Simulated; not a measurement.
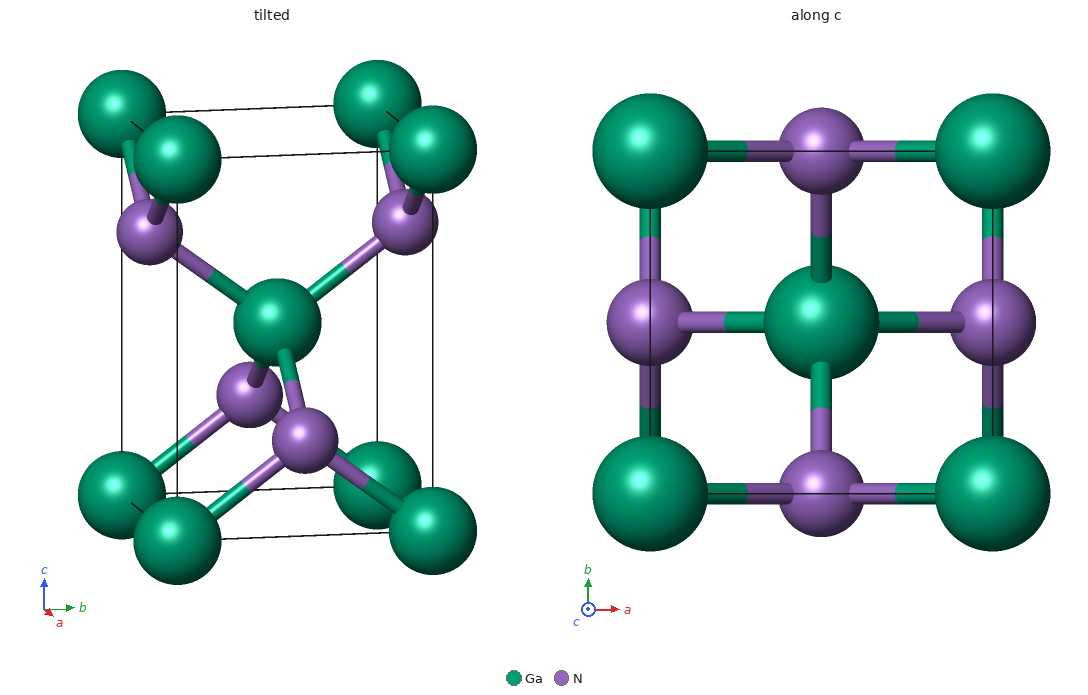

An orthographic ball-and-stick view of the structure, slightly off an axis and along the c axis. The conventional unit cell is drawn as a box.

GaN, space group I-4m2 (No. 119), a = 3.180 Å, b = 3.180 Å, c = 4.715 Å, α = 90.00°, β = 90.00°, γ = 90.00°. Provenance: a structure listed in the Materials Project. The cell was then strained or its atoms displaced on purpose. It was the input of a calculation with the program.

This one geometry was computed with an electronic-structure code (DFT, plane waves, PAW) at three levels of theory: r2SCAN, HSE06 and PBE. It was relaxed with r2SCAN and then strained.

> Which level gives the highest pressure at this volume, and what does that say about its equilibrium volume?

Highest: PBE (-2.4 GPa), which points to the largest equilibrium volume. Lowest, with the smallest volume: r2SCAN (-8.5 GPa) and HSE06 (-8.6 GPa). Levels within 0.5 GPa of each other can't be told apart.

> How does the band gap change with the level of theory?

PBE: a gap of 1.37 eV, direct; r2SCAN: a gap of 1.76 eV, direct; HSE06: a gap of 2.57 eV, direct.

> Collect the results in a table.

| level | cutoff (eV) | k-mesh of the run's cell | gap (eV) | pressure (GPa) |
| --- | --- | --- | --- | --- |
| r2SCAN | 500 | 10×10×10 | 1.76 | -8.5 |
| HSE06 | 420 | 6×6×6 | 2.57 | -8.6 |
| PBE | 420 | 10×10×10 | 1.37 | -2.4 |

Gaps are taken on the k-mesh, the band path or extra points of each run.

Wall-clock times with 2 atoms in the input: PBE single point, 0.89 s; r2SCAN single point, 1.9 s; HSE06 single point, 12 s. They ran on 4 threads of Arm Neoverse V2. Launch command: `dft run input.yaml --threads 4 --pin off --max-ram 4608MiB --backend cpu --events-out ev --progress --plain --runs-dir out`. The times give a sense of scale, and aren't a controlled comparison. The hosts were shared, and the program was a development build.
